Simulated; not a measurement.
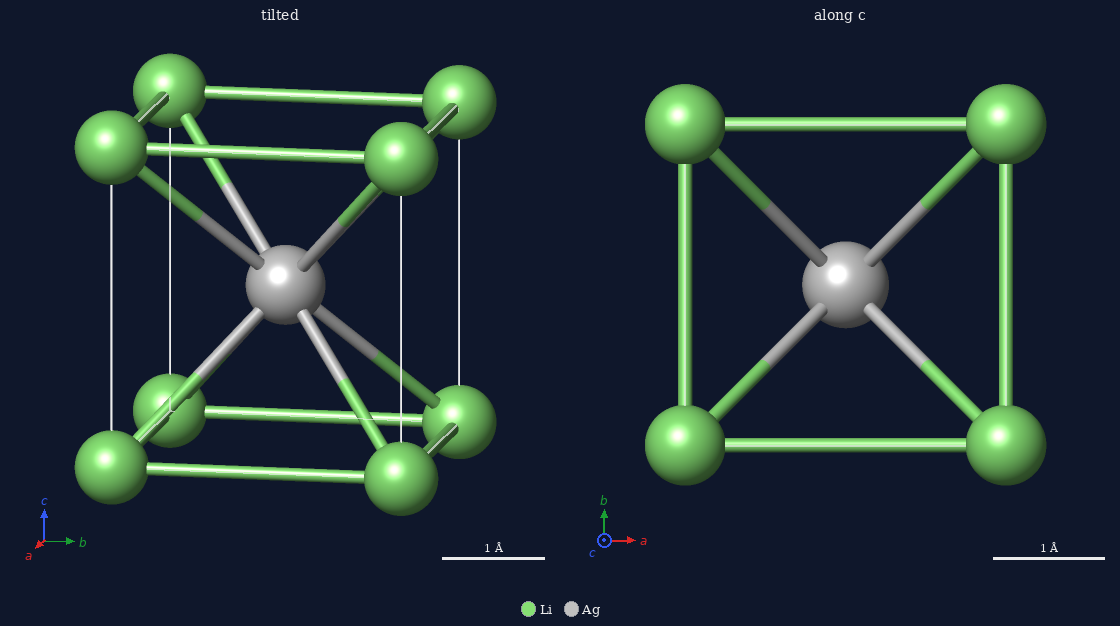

Ball-and-stick drawing of the structure, looking slightly off an axis and along the c axis. The simulation cell is outlined; an atom on or near a face, edge or corner is repeated at each equivalent position.

Input for the calculation:
```yaml
crystal:
  lattice:
    - [2.8945399606, 0.0, 0.0]
    - [0.0, 2.8945399606, 0.0]
    - [0.0, 0.0, 3.1992283776]
  atoms:
    - { symbol: Li, position: [0.0, 0.0, 0.0] }
    - { symbol: Ag, position: [0.5, 0.5, 0.5] }
basis:
  ecutwfc: 420
kpoints:
  mp_grid: { grid: [20, 20, 20] }
hamiltonian:
  xc: lda
scf:
  occupations: { method: gaussian, width: 0.15 }
output:
  forces: true
  stress: true
  eigenvalues: true
```

Setup: unnamed code, DFT LDA, scalar-relativistic, plane waves, PAW; E_cut = 420 eV, a 20×20×20 grid in reciprocal space, Gaussian smearing of 0.15 eV, no spin polarisation.

Question: Is the electronic structure metallic or gapped?

Answer: No gap: in this calculation bands cross the Fermi level.

Question: Under what pressure is the structure?

Answer: The computed pressure is 4.0 GPa (compressed: it would expand).

Starting structure: a structure as deposited in the Crystallography Open Database. The cell was then strained or its atoms displaced on purpose. It went into a calculation with the program.

At this level of theory the cell isn't at rest (compressed, at 4 GPa), so its distances can differ from those at equilibrium, the more so the softer the solid.

The LDA single point behind this (2 atoms in its input) took 7.8 s (wall time) on one thread (processor not recorded). The program was a development build.
